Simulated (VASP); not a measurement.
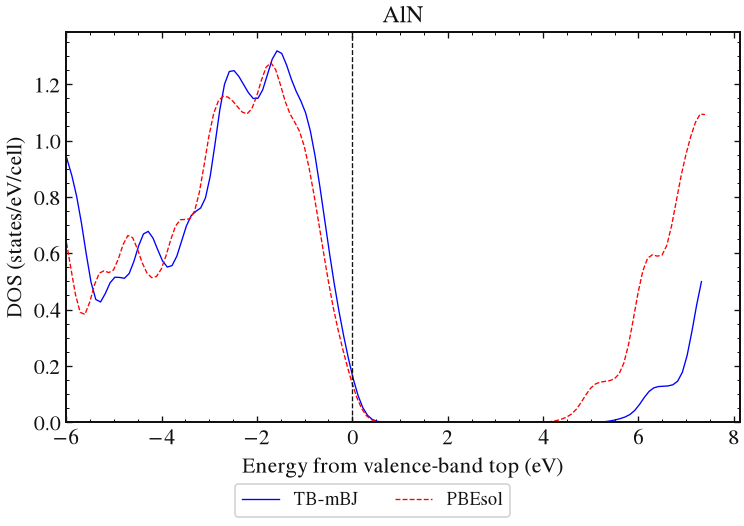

Total densities of states of rocksalt AlN, space group Fm-3m (No. 225), 2 atoms in the primitive cell (cubic a = 4.044 Å), by two methods on the same cell. The DOS curves are built from the levels of the k mesh with Gaussians 0.55 eV wide, which also blur the band edges; ripples of that width can come from the mesh. Each is counted from its own valence-band top.

> How do the methods compare?

TB-mBJ gives a gap of 5.74 eV and PBEsol gives a gap of 4.55 eV.

Settings. TB-mBJ: VASP PAW PBE potentials, release 64 (Al, N), no spin polarisation, no spin-orbit coupling, 10×10×10 k mesh, 520 eV cutoff, Gaussian smearing of 0.02 eV (VASP). PBEsol: VASP PAW PBE potentials, release 64 (Al, N), no spin polarisation, no spin-orbit coupling, 10×10×10 k mesh, 520 eV cutoff, Gaussian smearing of 0.02 eV (VASP 6.6.1).

Gaps are the smallest over all k points computed. The PAW data sets were made with another functional. The usual form of AlN is wurtzite. The cell was derived from a database entry in an earlier step, so it needn't be the measured one. TB-mBJ: this is a model potential built to give gaps, with no total energy. LDA, GGA and most meta-GGA functionals understate gaps.

Wall times with 2 atoms in the input: PBEsol band structure, 6.7 s; TB-mBJ band structure, 21 s. They ran on one MPI rank of Intel Xeon 6975P-C (Granite Rapids). Launch command: `mpirun -np 1 vasp_std > vasp.out`. This isn't a like-for-like benchmark. The hosts were shared with other jobs, which can slow a run.
